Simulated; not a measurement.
# Li13Sn5: a trial structure relaxed

Where does Li13Sn5 go from the start given, structure listed in a database for this formula (P-3m1, No. 164)?

Program: an electronic-structure code. Level of theory: DFT PBE, scalar-relativistic, plane waves, PAW. These are calculated values, not measurements.

## 1. The structure to begin with

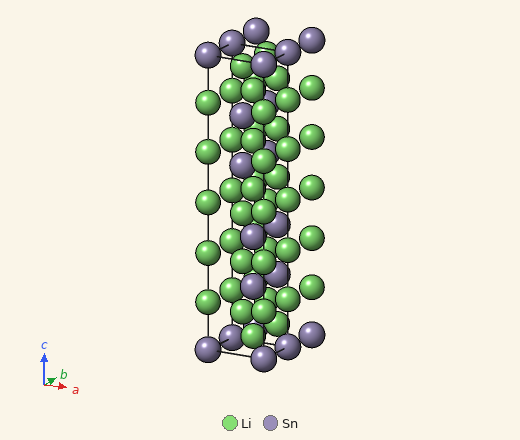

The starting structure, seen slightly off an axis (lithium green, tin purple). 1×2×1 cells are drawn. Atoms on the faces are drawn again on the opposite ones.

Structure file:

```cif
data_structure
_symmetry_space_group_name_H-M 'P-3m1'
_symmetry_Int_Tables_number 164
_cell_length_a 4.6643
_cell_length_b 4.6643
_cell_length_c 16.9949
_cell_angle_alpha 90.000
_cell_angle_beta 90.000
_cell_angle_gamma 120.000
_cell_volume 320.20
loop_
_atom_site_label
_atom_site_type_symbol
_atom_site_symmetry_multiplicity
_atom_site_Wyckoff_symbol
_atom_site_fract_x
_atom_site_fract_y
_atom_site_fract_z
_atom_site_occupancy
Li1 Li 1 b 0.00000 0.00000 0.50000 1
Li2 Li 2 c 0.00000 0.00000 0.67174 1
Li3 Li 2 c 0.00000 0.00000 0.83851 1
Li4 Li 2 d 0.33333 0.66667 0.94615 1
Li5 Li 2 d 0.33333 0.66667 0.44647 1
Li6 Li 2 d 0.33333 0.66667 0.28306 1
Li7 Li 2 d 0.33333 0.66667 0.11217 1
Sn1 Sn 1 a 0.00000 0.00000 0.00000 1
Sn2 Sn 2 d 0.33333 0.66667 0.77781 1
Sn3 Sn 2 d 0.33333 0.66667 0.60901 1
```

## 2. A first look at the start

Contents of input.yaml:

```yaml
crystal:
  lattice:
    - [4.6642857083, 0.0, 0.0]
    - [-2.3321428542, 4.0393899139, 0.0]
    - [0.0, 0.0, 16.9948908]
  atoms:
    - { symbol: Li, position: [0.0, 0.0, 0.5] }
    - { symbol: Li, position: [0.0, 0.0, 0.67174425] }
    - { symbol: Li, position: [0.0, 0.0, 0.32825575] }
    - { symbol: Li, position: [0.0, 0.0, 0.83850659] }
    - { symbol: Li, position: [0.0, 0.0, 0.16149341] }
    - { symbol: Li, position: [0.33333333, 0.66666667, 0.9461456] }
    - { symbol: Li, position: [0.66666667, 0.33333333, 0.0538544] }
    - { symbol: Li, position: [0.33333333, 0.66666667, 0.44646731] }
    - { symbol: Li, position: [0.66666667, 0.33333333, 0.55353269] }
    - { symbol: Li, position: [0.33333333, 0.66666667, 0.28305811] }
    - { symbol: Li, position: [0.66666667, 0.33333333, 0.71694189] }
    - { symbol: Li, position: [0.33333333, 0.66666667, 0.11216906] }
    - { symbol: Li, position: [0.66666667, 0.33333333, 0.88783094] }
    - { symbol: Sn, position: [0.0, 0.0, 0.0] }
    - { symbol: Sn, position: [0.33333333, 0.66666667, 0.77780747] }
    - { symbol: Sn, position: [0.66666667, 0.33333333, 0.22219253] }
    - { symbol: Sn, position: [0.33333333, 0.66666667, 0.60901336] }
    - { symbol: Sn, position: [0.66666667, 0.33333333, 0.39098664] }
basis:
  ecutwfc: 420
kpoints:
  mp_grid: { grid: [6, 6, 1] }
hamiltonian:
  xc: pbe
scf:
  occupations: { method: gaussian, width: 0.1 }
  lower_state_search: "off"
output:
  forces: true
  stress: true
  eigenvalues: true
```

Started as:

```bash
$ dft run input.yaml --threads 1 --pin off --max-ram 2560MiB --backend cpu --events-out ev --progress --plain --runs-dir out
```

What it wrote, cut to the lines that bear on the results:

```text
Warning: RAYON_NUM_THREADS=1 ignored (pool sized by the plan → 1); use --threads N
[...]
Pseudopotentials: kind: paw
Pseudopotential: Li, paw, valence charge 3, recommended cutoff 420 eV (normal), Li.paw
Pseudopotential: Sn, paw, valence charge 14, recommended cutoff 420 eV (normal), Sn.paw
Functional definition: PBE
[...]
Crystal: 18 atoms, lattice volume = 320.199 Å³
Basis set: ecut = 420 eV, 6303 PW (Γ), exchange–correlation on 64×64×240 points (8 copies of the dense FFT grid, shifted against one another)
Bands: 73, of which v1, the nominal top of the filled ones, is band 55 counted from 1 (54 counted from 0)
Symmetry: 12 space group operations
Space group: P-3m1 (ITA 164), of the structure as read, at distance tolerance 6.8e-5 Å
k-points: 7 of 36
[...]
SCF iter   1: F=—  HF=-32789.179283 eV  |F-HF|=—  |Δ(HF+E_count)|=         —  Δρ=1.53e-3  dr2=5.23e-2  ethr=1.77e-3  ⟨swp⟩=10.3  Hψ=2595  notcnv=0  defer=18
[...]
SCF iter  10: F=-32789.169507 eV  HF=-32789.169507 eV  |F-HF|=1.83e-9  |Δ(HF+E_count)|=   8.85e-8  Δρ=5.75e-7  dr2=2.48e-9  ethr=9.17e-11  ⟨swp⟩=10.1  Hψ=1654  notcnv=0
[...]
SCF converged after 10 iterations
Free energy (F): -32789.169507 eV
[...]
E sigma→0 (E₀):  -32789.159842 eV
Entropy (-TS):   -0.019329 eV (-1.074 meV/atom)
Fermi energy:    5.776417 eV
[...]
--- Forces (eV/Å), atoms counted from 1 ---
  atom   1  Li    -0.00000000     0.00000000     0.00000000
  atom   2  Li    -0.00000000     0.00000000     0.00014207
  atom   3  Li     0.00000000    -0.00000000    -0.00014207
  atom   4  Li    -0.00000000     0.00000000    -0.07256887
  atom   5  Li     0.00000000    -0.00000000     0.07256887
  atom   6  Li     0.00000000    -0.00000000     0.02366677
  atom   7  Li     0.00000000     0.00000000    -0.02366677
  atom   8  Li    -0.00000000     0.00000000    -0.01269822
[...]
--- Stress (GPa, compression-positive) ---
        0.563877      -0.000000      -0.000000
       -0.000000       0.563877      -0.000000
       -0.000000      -0.000000       0.655751
  P = ⅓ Tr σ = 0.5945 GPa (5.945 kbar)
--- Band table (eV; the first three rows and the last of 7) ---
[...]
```

It took 9.7 s on 1 thread of Arm Neoverse V2, shared host; peak memory 0.55 GiB.

From the probe: pressure 0.6 GPa, largest force 0.14 eV/Å, gap on this mesh none (metal). The gap decides the next run's mesh: 9×9×4 points.

## 3. Full relaxation

Changes to input.yaml since step 2:

```diff
@@ -27,3 +27,3 @@
 kpoints:
-  mp_grid: { grid: [6, 6, 1] }
+  mp_grid: { grid: [9, 9, 4] }
 hamiltonian:
@@ -32,3 +32,2 @@
   occupations: { method: gaussian, width: 0.1 }
-  lower_state_search: "off"
 output:
@@ -37 +36,10 @@
   eigenvalues: true
+  write_density: true
+  write_potential: true
+  elf: true
+  volumetric_format: npy
+relax:
+  adjacent_minimum: "off"
+  f_tol: 0.01
+  max_steps: 80
+  cell: { stress_tol: 0.05 }
```

Started as:

```bash
$ dft run input.yaml --threads 1 --pin off --max-ram 2560MiB --backend cpu --events-out ev --progress --plain --runs-dir out
```

What it wrote:

```text
Warning: RAYON_NUM_THREADS=1 ignored (pool sized by the plan → 1); use --threads N
Engine: dft, aarch64-unknown-linux-gnu
Pseudopotentials: kind: paw
Pseudopotential: Li, paw, valence charge 3, recommended cutoff 420 eV (normal), Li.paw
Pseudopotential: Sn, paw, valence charge 14, recommended cutoff 420 eV (normal), Sn.paw
Functional definition: PBE
  parameter kappa = 0.804
  parameter beta = 0.06672455060314922
  exchange = pbe_x(kappa = kappa, mu = beta*pi^2/3)
  correlation = pbe_c(beta = beta)
Crystal: 18 atoms, lattice volume = 320.199 Å³
Basis set: ecut = 420 eV, 6303 PW (Γ), exchange–correlation on 64×64×240 points (8 copies of the dense FFT grid, shifted against one another)
Bands: 73, of which v1, the nominal top of the filled ones, is band 55 counted from 1 (54 counted from 0)
Symmetry: 12 space group operations
Space group: P-3m1 (ITA 164), of the structure as read, at distance tolerance 6.8e-5 Å
k-points: 43 of 324
Non-local potential: Li, projectors of the file, l = 0: 3, l = 1: 2, l = 2: 1
Non-local potential: Sn, projectors of the file, l = 0: 2, l = 1: 2, l = 2: 2, l = 3: 2
PAW form: soft (Blöchl's): semilocal exchange-correlation on the pseudo side does not see the compensation charge
PAW one-centre angular grid: Li, 110 points (default); XC on 64 Gauss nodes
PAW one-centre angular grid: Sn, 590 points (default); XC on 64 Gauss nodes
Initial density: superposition of atomic densities (neutral atoms: chi_scale 0, normalization atom), corrected by the library's trained network
Initial wavefunctions: pseudopotential atomic-orbital guess
Functional: x = pbe(κ = 0.804, μ = 0.2195149727645171), c = pbe(β = 0.06672455060314922)
SCF iter   1: F=—  HF=-32789.340735 eV  |F-HF|=—  |Δ(HF+E_count)|=         —  Δρ=1.27e-3  dr2=2.27e-2  ethr=1.77e-3  ⟨swp⟩=10.3  Hψ=15944  notcnv=0  defer=101
preconditioner: auto → Kerker (q_TF=auto, 2.280 Å⁻¹)  [metal: Δε(μ)=0.037 eV  Ē_g=6.833 eV  σ=0.100 eV  W_gap=0.21  n_scr=66 (ndim 8)  ℏωp=11.9 eV  f_vac=0.000  D(μ)=2.61/eV (n_scr^D=6)]
SCF iter   2: F=—  HF=-32789.335411 eV  |F-HF|=—  |Δ(HF+E_count)|=   5.32e-3  Δρ=8.80e-4  dr2=1.18e-2  ethr=2.09e-5  ⟨swp⟩=1.9  Hψ=4506  notcnv=0  defer=119
SCF iter   3: F=—  HF=-32789.334555 eV  |F-HF|=—  |Δ(HF+E_count)|=   8.56e-4  Δρ=4.08e-4  dr2=2.23e-3  ethr=1.08e-5  ⟨swp⟩=2.4  Hψ=4413  notcnv=0  defer=119
SCF iter   4: F=—  HF=-32789.334262 eV  |F-HF|=—  |Δ(HF+E_count)|=   2.92e-4  Δρ=2.72e-4  dr2=2.44e-4  ethr=2.04e-6  ⟨swp⟩=1.8  Hψ=2802  notcnv=0  defer=119
SCF iter   5: F=—  HF=-32789.334169 eV  |F-HF|=—  |Δ(HF+E_count)|=   9.36e-5  Δρ=4.05e-5  dr2=2.79e-5  ethr=2.24e-7  ⟨swp⟩=2.0  Hψ=4158  notcnv=0  defer=119
SCF iter   6: F=—  HF=-32789.334218 eV  |F-HF|=—  |Δ(HF+E_count)|=   4.91e-5  Δρ=2.68e-5  dr2=3.97e-6  ethr=2.56e-8  ⟨swp⟩=2.0  Hψ=3257  notcnv=0  defer=119
SCF iter   7: F=—  HF=-32789.334217 eV  |F-HF|=—  |Δ(HF+E_count)|=   7.19e-7  Δρ=7.54e-6  dr2=4.42e-7  ethr=3.65e-9  ⟨swp⟩=2.0  Hψ=3965  notcnv=0  defer=119
SCF iter   8: F=-32789.334217 eV  HF=-32789.334217 eV  |F-HF|=5.47e-8  |Δ(HF+E_count)|=   6.85e-8  Δρ=3.88e-6  dr2=5.80e-8  ethr=9.17e-11  ⟨swp⟩=16.9  Hψ=21898  notcnv=0
SCF 1 converged in 8 iterations: F = -32789.334217 eV  dr2 = 5.80e-8
relax step   1: F+E_penalty+E_count = -32789.33421704 eV  Δ(F+E_penalty+E_count) = +0.000e0 eV  max|allowed force component| = 1.952e-1 eV/Å  Δτ_max = 0.0000 Å  P = +0.619 GPa  Ω = 320.199 Å³  (8 SCF iters, dr2 threshold 1.00e-7 eV, accepted)
[... 14 lines left out ...]
relax step   2: F+E_penalty+E_count = -32789.30654129 eV  Δ(F+E_penalty+E_count) = +2.768e-2 eV  max|allowed force component| = 4.055e-1 eV/Å  Δτ_max = 0.0738 Å  P = -0.456 GPa  Ω = 328.893 Å³  energy of the carried Pulay correction = -6.207e-4 eV  (6 SCF iters, dr2 threshold 1.80e-6 eV, rejected (line search))
[... 15 lines left out ...]
relax step   3: F+E_penalty+E_count = -32789.35263099 eV  Δ(F+E_penalty+E_count) = -1.841e-2 eV  max|allowed force component| = 3.732e-2 eV/Å  Δτ_max = 0.0267 Å  P = -0.021 GPa  Ω = 325.678 Å³  energy of the carried Pulay correction = -3.931e-4 eV  (10 SCF iters, accepted)
[... 10 lines left out ...]
relax step   4: F+E_penalty+E_count = -32789.35294738 eV  Δ(F+E_penalty+E_count) = -3.164e-4 eV  max|allowed force component| = 3.573e-3 eV/Å  Δτ_max = 0.0078 Å  P = -0.004 GPa  Ω = 325.731 Å³  energy of the carried Pulay correction = -3.969e-4 eV  (6 SCF iters, dr2 threshold 8.71e-8 eV, accepted)
[... 11 lines left out ...]
relax step   5: F+E_penalty+E_count = -32789.35333147 eV  Δ(F+E_penalty+E_count) = -3.841e-4 eV  max|allowed force component| = 3.547e-3 eV/Å  Δτ_max = 0.0000 Å  P = -0.005 GPa  Ω = 325.731 Å³  stress off target by 3.40e-2 GPa  SCF on the basis re-selected at this cell (its energy is not comparable with the rows above)  (6 SCF iters)
basis re-selected at this cell: Δ(F+E_penalty+E_count) = -3.841e-4 eV, ΔP = -0.001 GPa vs the last step (what re-selecting the basis moved, of the pressure what is left beyond the Pulay correction that the steps carried, after the strain that the cell walked since its last selection, with what the two solves' SCF thresholds leave and, on support functions, any second-order correction that the steps lacked; it is no measure of the basis error at this ecutwfc). This SCF's stress stands 3.40e-2 GPa from its target on what of the cell is left free (relax.cell.stress_tol is 5.00e-2 GPa) and its largest allowed force component is 3.55e-3 eV/Å (relax.f_tol is 1.00e-2 eV/Å): within both
SCF converged after 6 iterations
Free energy (F): -32789.353331 eV
Harris-Foulkes:  -32789.353331 eV  (|F-HF|=0.00e0)
Internal energy: -32789.339726 eV  (E = F + TS)
E sigma→0 (E₀):  -32789.346529 eV
Entropy (-TS):   -0.013606 eV (-0.756 meV/atom)
Fermi energy:    5.617211 eV
--- Per-component energies (eV) ---
  E_band       = -1742.878001
  E_kinetic    = 1222.446929
  E_local      = -7240.921079  (includes V_loc(G=0)·N_el)
  E_nonlocal   = -592.256557
  E_hartree    = 3741.319141
  E_xc         = -2050.704221
  E_vxc        = -659.197479  (∫ρ·V_xc dr)
  E_paw        = -20963.061652  (= ΣΔE_a)
  E_vpaw       = -1955.588456  (= ΣTr[D̂ρ^β])
  E_aug_tail   = 0.000235  (compensation charges beyond the density's cutoff)
  E_ewald      = -6906.162522
  E_smearing   = -0.013606  (= −TS)
  E_closure    = -0.000000  (closes the sum)
  Σ components = -32789.353331   (vs F -32789.353331, Δ=0.00e0)
--- Forces (eV/Å), atoms counted from 1 ---
  atom   1  Li    -0.00000000     0.00000000     0.00000000
  atom   2  Li    -0.00000000     0.00000000     0.00109632
  atom   3  Li     0.00000000    -0.00000000    -0.00109632
  atom   4  Li    -0.00000000    -0.00000000    -0.00354690
  atom   5  Li     0.00000000     0.00000000     0.00354690
  atom   6  Li     0.00000000     0.00000000     0.00104340
  atom   7  Li    -0.00000000    -0.00000000    -0.00104340
  atom   8  Li    -0.00000000    -0.00000000    -0.00013766
  atom   9  Li     0.00000000     0.00000000     0.00013766
  atom  10  Li    -0.00000000    -0.00000000    -0.00291248
  atom  11  Li     0.00000000     0.00000000     0.00291248
  atom  12  Li    -0.00000000     0.00000000     0.00204363
  atom  13  Li     0.00000000    -0.00000000    -0.00204363
  atom  14  Sn     0.00000000    -0.00000000     0.00000000
  atom  15  Sn    -0.00000000    -0.00000000     0.00037980
  atom  16  Sn     0.00000000     0.00000000    -0.00037980
  atom  17  Sn     0.00000000     0.00000000     0.00185757
  atom  18  Sn    -0.00000000     0.00000000    -0.00185757
  max |Σ_I F_I| component: 2.60e-17 eV/Å
--- Stress (GPa, compression-positive) ---
       -0.024487      -0.000000      -0.000000
       -0.000000      -0.024487       0.000000
       -0.000000       0.000000       0.034013
  P = ⅓ Tr σ = -0.0050 GPa (-0.050 kbar)
--- Band table (eV; the first three rows and the last of 43) ---
  k-point 0: bands = ["-41.0659", "-40.9358", "-40.9355", "-40.7476", "-40.7476", "-40.7241", "-40.7241", "-40.5652", "-40.5610", "-40.3739", "-40.3695", "-40.3393", "-40.3393", "-15.4762", "-15.4751", "-15.3568", "-15.3568", "-15.3554", "-15.3554", "-15.2832", "-15.2832", "-15.2826", "-15.2826", "-15.2680", "-15.2680", "-15.2677", "-15.2677", "-15.2557", "-15.2557", "-15.2547", "-15.2547", "-15.2141", "-15.2130", "-14.8844", "-14.8844", "-14.8580", "-14.8469", "-14.8469", "-2.9432", "-2.7850", "-1.8000", "-1.1308", "-0.9234", "2.6258", "2.8279", "5.1535", "5.3244", "5.3244", "5.4781", "5.4781", "6.0733", "6.2768", "6.2768", "6.7080", "6.7080", "7.1277", "7.1277", "7.9120", "7.9120", "7.9188", "7.9526", "8.0228", "8.0228", "8.2899", "8.7432", "8.7432", "8.7576", "9.1232", "9.1232", "9.1468", "9.4107", "9.4107", "9.6491"]
[... 3 lines left out ...]
--- Relaxed structure (4 steps of the walk, 3 accepted, 1 SCFs on fresh bases) ---
  F+E_penalty+E_count = -32789.35333147 eV   max|allowed force component| = 3.547e-3 eV/Å   (the final SCF, on the basis selected at the relaxed cell)
  cell:  # Å, volume = 325.7308 Å³
    - [4.692694218057196, 2.904289877888613e-11, 7.006052128418372e-19]
    - [-2.34634710905375, 4.063992405015362, -2.614694250317282e-18]
    - [2.5527400830613526e-18, -9.526955688030854e-18, 17.07983539728964]
  atoms:
    - { symbol: Li, position: [4.81482486096809e-35, -1.925929944387236e-34, 0.4999999999999999] }
    - { symbol: Li, position: [-3.849660590245964e-20, -1.4367128915001505e-19, 0.67241974110729] }
    - { symbol: Li, position: [3.8496605902459184e-20, 1.4367128915001495e-19, 0.3275802588927099] }
    - { symbol: Li, position: [8.228742568927892e-20, 3.071008535030227e-19, 0.8370627114296205] }
    - { symbol: Li, position: [-8.228742568927983e-20, -3.0710085350302293e-19, 0.16293728857037926] }
    - { symbol: Li, position: [0.33333333333333326, 0.6666666666666666, 0.9464994747569618] }
    - { symbol: Li, position: [0.6666666666666665, 0.3333333333333333, 0.05350052524303798] }
    - { symbol: Li, position: [0.33333333333333326, 0.6666666666666666, 0.44598960767066165] }
    - { symbol: Li, position: [0.6666666666666665, 0.3333333333333333, 0.5540103923293381] }
    - { symbol: Li, position: [0.33333333333333326, 0.6666666666666666, 0.28272441149837235] }
    - { symbol: Li, position: [0.6666666666666665, 0.3333333333333333, 0.7172755885016272] }
    - { symbol: Li, position: [0.33333333333333326, 0.6666666666666666, 0.11082177825180116] }
    - { symbol: Li, position: [0.6666666666666665, 0.3333333333333333, 0.8891782217481985] }
    - { symbol: Sn, position: [1.0031427445819287e-33, 1.456850183751958e-35, 4.3685755350206483e-54] }
    - { symbol: Sn, position: [0.33333333333333326, 0.6666666666666666, 0.7787245084726175] }
    - { symbol: Sn, position: [0.6666666666666665, 0.3333333333333333, 0.2212754915273822] }
    - { symbol: Sn, position: [0.33333333333333326, 0.6666666666666666, 0.6082341192135801] }
    - { symbol: Sn, position: [0.6666666666666665, 0.3333333333333333, 0.3917658807864196] }
```

It took 5.6 min on 1 thread of Arm Neoverse V2, shared host; peak memory 0.99 GiB.

The steps of the relaxation:

```csv
step,E - E(step 1) (eV/cell),largest force component (eV/Å),pressure (GPa),volume (Å³)
1,0.0000,0.1952,0.62,320.20
2,0.0277,0.4055,-0.46,328.89
3,-0.0184,0.0373,-0.02,325.68
4,-0.0187,0.0036,0.00,325.73
5,-0.0191,0.0035,0.00,325.73
```

Step 1 is the start. Step 5 repeats the geometry before it on a plane-wave basis chosen anew for that cell, so its energy need not be comparable with the rows above. Step 2 was tried and not accepted.

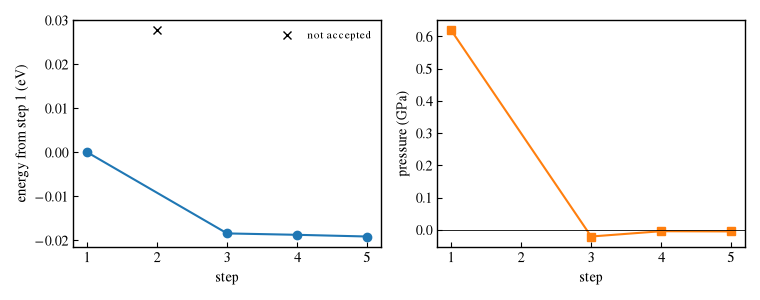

Energy and pressure along the relaxation.

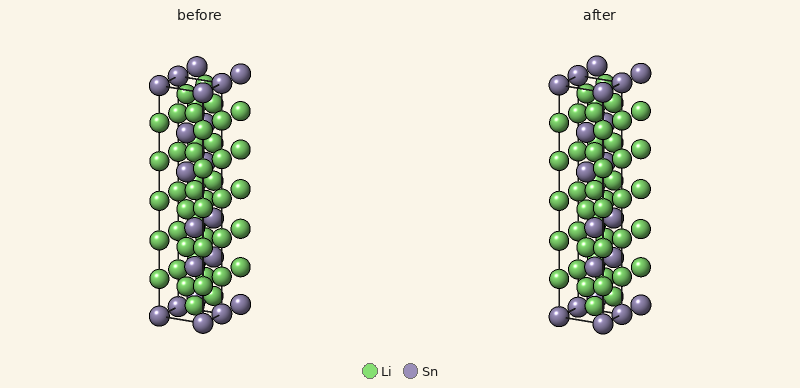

Before and after, at one scale.

|  | before | after | change |
| --- | --- | --- | --- |
| a (Å) | 4.664 | 4.693 | +0.6 % |
| b (Å) | 4.664 | 4.693 | +0.6 % |
| c (Å) | 16.995 | 17.080 | +0.5 % |
| volume (Å³/atom) | 17.79 | 18.10 | +1.7 % |
| shortest distance (Å) | 2.745 | 2.771 | +1.0 % |
| space group (0.01 Å) | P-3m1 | P-3m1 | same |

Forces and stress were held to the start's 12 operations: a distortion of lower symmetry was not tested.

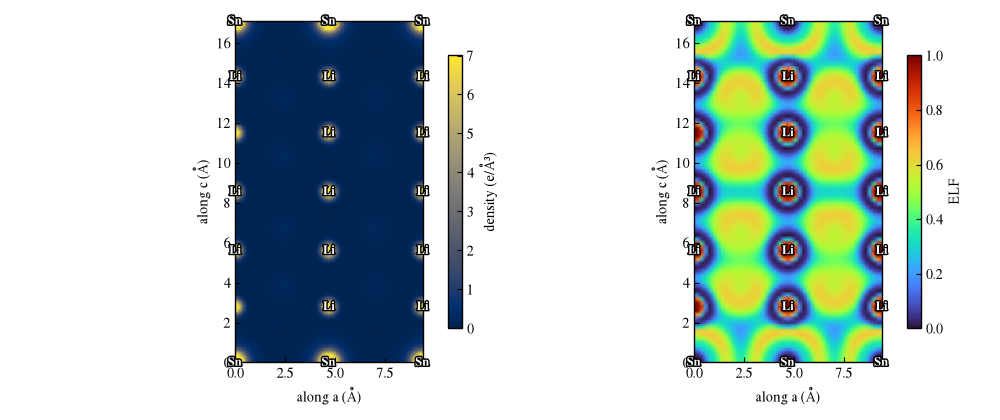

Density (left) and ELF (right) in a lattice plane of the grid's cell (edges 4.69 and 17.08 Å, at 0.000 of the third edge), which holds Li and Sn. Only atoms in the plane are labelled; the density scale stops at 7.00 e/Å³. Both are smooth fields of the valence electrons: close to the nuclei they are not physical.

Outside the cores ELF peaks at 0.65 between the atoms, 1.6 Å from Sn; 0.63 on the Sn–Li line, 1.6 Å from Sn.

## 4. Results

Formation energies count from the elements, computed with the same settings in runs not shown here.

| quantity | value |
| --- | --- |
| cell | a = 4.693 Å, b = 4.693 Å, c = 17.080 Å, α = 90.00°, β = 90.00°, γ = 120.00° |
| space group | P-3m1 (No. 164) |
| volume | 18.10 Å³/atom |
| gap on the mesh | none (metal) |
| formation energy from the elements | -0.409 eV/atom |

In words: The space group stayed P-3m1, and from the first guess the volume went from 17.79 to 18.10 Å³/atom. With -0.41 eV/atom it lies under the elements, which doesn't yet make it stable against other compounds of them.
